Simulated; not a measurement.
# Calculations on AgI

### Relaxation

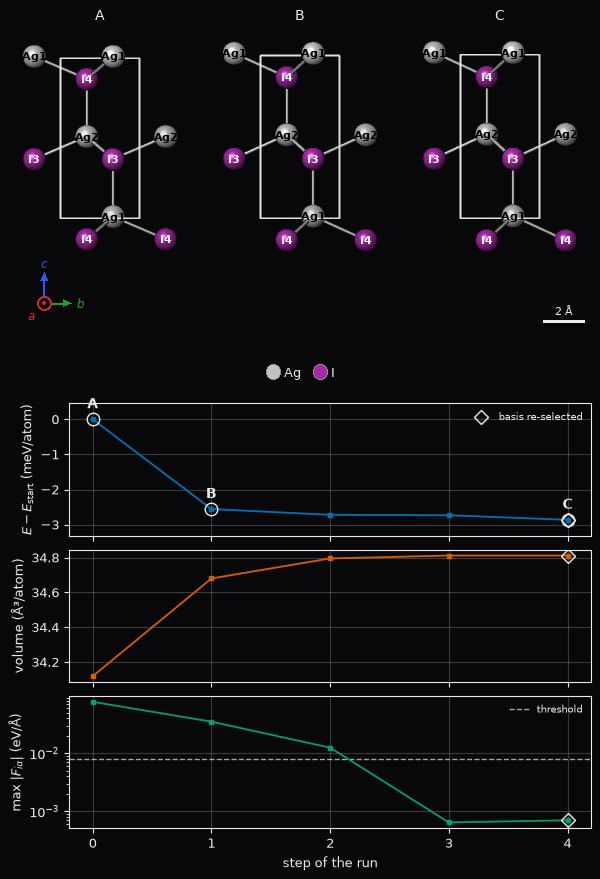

Frames of a relaxation of crystalline AgI (set up in P6_3mc), marked on the history of the run. A ball-and-stick model of the cell of the calculation, seen along the a axis.

Case: biaxial strain in the a-b plane of -4.5 %; c and atoms relaxed.

Level of theory: DFT PBE, scalar-relativistic, plane waves, PAW.

The input:
```yaml
crystal:
  lattice:
    - [4.4754038854, 0.0, 0.0]
    - [-2.2377019427, 3.875813457, 0.0]
    - [0.0, 0.0, 7.867983095]
  atoms:
    - { symbol: Ag, position: [0.3333333333, 0.6666666667, 0.010530205] }
    - { symbol: Ag, position: [0.6666666667, 0.3333333333, 0.510530205] }
    - { symbol: I, position: [0.3333333333, 0.6666666667, 0.369369795] }
    - { symbol: I, position: [0.6666666667, 0.3333333333, 0.869369795] }
basis:
  ecutwfc: 420
kpoints:
  mp_grid: { grid: [6, 6, 4] }
hamiltonian:
  xc: pbe
scf:
  occupations: { method: gaussian, width: 0.02 }
output:
  forces: true
  stress: true
  eigenvalues: true
  write_density: true
  write_potential: true
  elf: true
  volumetric_format: npy
relax:
  adjacent_minimum: "off"
  f_tol: 0.008
  max_steps: 40
  cell: { stress_tol: 0.015, fix: [a, b, gamma] }
```

Command:
```bash
dft run input.yaml --threads 1 --pin off --max-ram 2560MiB --backend cpu --events-out ev --progress --plain --runs-dir out
```

What happens along the run?

Over 3 accepted moves (4 points after the start) the energy falls by 2.9 meV per atom. The largest force component goes from 0.077 to 0.0007 eV/Å. Pressure: 1.87 GPa at the start and 1.05 GPa at the end. The SCF was repeated once at an unchanged geometry on a basis and grid sized afresh for the cell, which shifted the energy by 0.1 meV per atom at most. The largest moves relative to the cell, 0.032 Å, are those of Ag1, Ag2, I3 and I4. Ag1 goes along +c. Largest moves by element: Ag 0.032 Å, I 0.032 Å. The volume changes by +2.0 %, with a = b unchanged at 4.475 Å, c 7.868 → 8.028 Å (+2.0 %). Among the contacts that change: Ag1–I4 2.812 → 2.848 Å, Ag1–I3 2.823 → 2.817 Å. The space group stays P6_3mc (No. 186). Energy changes below include the shifts from bases selected anew. From step 0 to 1: Ag and I atoms move most (0.02 Å), volume +1.6 %, energy −2.6 meV per atom. From step 1 to 4: volume +0.4 %, energy −0.3 meV per atom.

### Relaxation

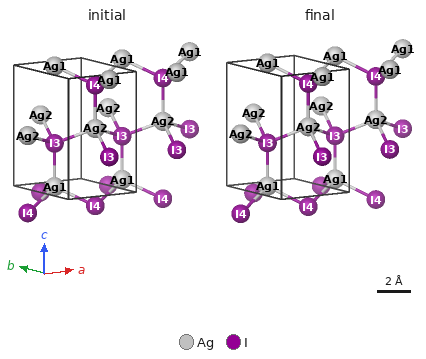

The structure of crystalline AgI (set up in P6_3mc) before (left) and after (right) a relaxation, at one scale.

The picture is a ball-and-stick view of the cell of the calculation, repeated 2 × 1 × 1 with one cell outlined, seen from a free direction.

These are results of DFT PBE, scalar-relativistic, plane waves, PAW; settings changed, not measurements.

Input
```yaml
crystal:
  lattice:
    - [4.4754038854, 0.0, 0.0]
    - [-2.2377019427, 3.875813457, 0.0]
    - [0.0, 0.0, 7.867983095]
  atoms:
    - { symbol: Ag, position: [0.3333333333, 0.6666666667, 0.010530205] }
    - { symbol: Ag, position: [0.6666666667, 0.3333333333, 0.510530205] }
    - { symbol: I, position: [0.3333333333, 0.6666666667, 0.369369795] }
    - { symbol: I, position: [0.6666666667, 0.3333333333, 0.869369795] }
basis:
  ecutwfc: 420
kpoints:
  mp_grid: { grid: [6, 6, 4] }
hamiltonian:
  xc: pbe
scf:
  occupations: { method: gaussian, width: 0.02 }
  algorithm: direct_min
output:
  forces: true
  eigenvalues: true
  stress: true
relax:
  adjacent_minimum: "off"
  f_tol: 0.008
  max_steps: 40
  cell: { stress_tol: 0.015, fix: [a, b, gamma] }
```

Run as
```bash
dft run input.yaml --threads 1 --pin off --max-ram 2560MiB --backend cpu --events-out ev --progress --plain --runs-dir out
```

What changed between the two?

Answer. The largest moves relative to the cell, 0.032 Å, are those of Ag1, Ag2, I3 and I4. I4 goes along −c. Largest moves by element: I 0.032 Å, Ag 0.032 Å. Cell: a = b unchanged at 4.475 Å, c 7.868 → 8.028 Å (+2.0 %). Volume +2.0 %. Near-neighbour distances that change, for instance: Ag1–I4 2.812 → 2.848 Å, Ag1–I3 2.823 → 2.817 Å. The space group stays P6_3mc (No. 186). Over 3 accepted moves (4 points after the start) the energy falls by 2.9 meV per atom. Largest force component: 0.077 eV/Å at the start, 0.00072 eV/Å at the end. Pressure: 1.87 GPa at the start and 1.05 GPa at the end. The SCF was repeated once at an unchanged geometry on a basis and grid sized afresh for the cell, which shifted the energy by 0.1 meV per atom at most. The run took 2.4 min on 1 thread of Arm Neoverse V1, on a shared host, peak memory 0.54 GiB.

### A change

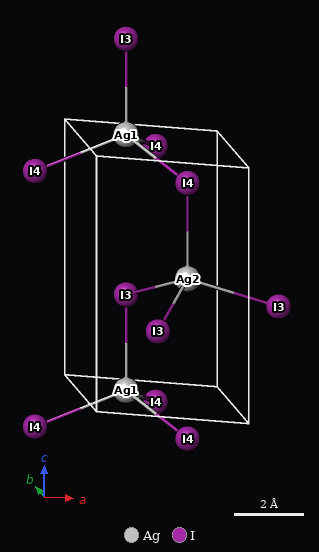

The starting point is solid AgI (set up in P6_3mc). A ball-and-stick model of the cell of the calculation, seen slightly off an axis.

Computed with DFT PBE, scalar-relativistic, plane waves, PAW. (plane-wave cutoff 420 eV; k-point mesh 6 × 6 × 4; occupations gaussian; smearing width 0.02 eV; no spin polarisation)

Now this is done to it. Biaxial strain in the a–b plane, +4.5 %, is applied. The c axis and the atoms are relaxed.

Q: What is the effect?

A: Energy change: +16.6 meV per atom. Pressure: 0.0 GPa before, −1.1 GPa after. The principal stresses (compression positive) are 0.0 GPa along c and −1.6 GPa across it. The drawn cell changes as follows: a = b 4.686 → 4.897 Å (+4.5 %), c 7.661 → 7.321 Å (−4.4 %); the volume changes by +4.4 %. The largest moves relative to the cell, 0.080 Å, are those of Ag1, Ag2, I3 and I4. I3 goes along +c. Largest moves by element: I 0.080 Å, Ag 0.080 Å. Among the bonded contacts that change: Ag–I 2.871 → 2.905 to 2.927 Å. The space group stays P6_3mc (No. 186).

Drawn alike, the variant:

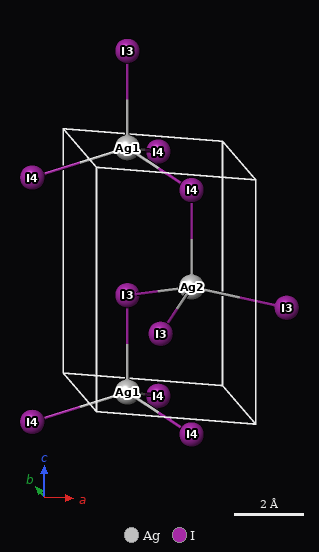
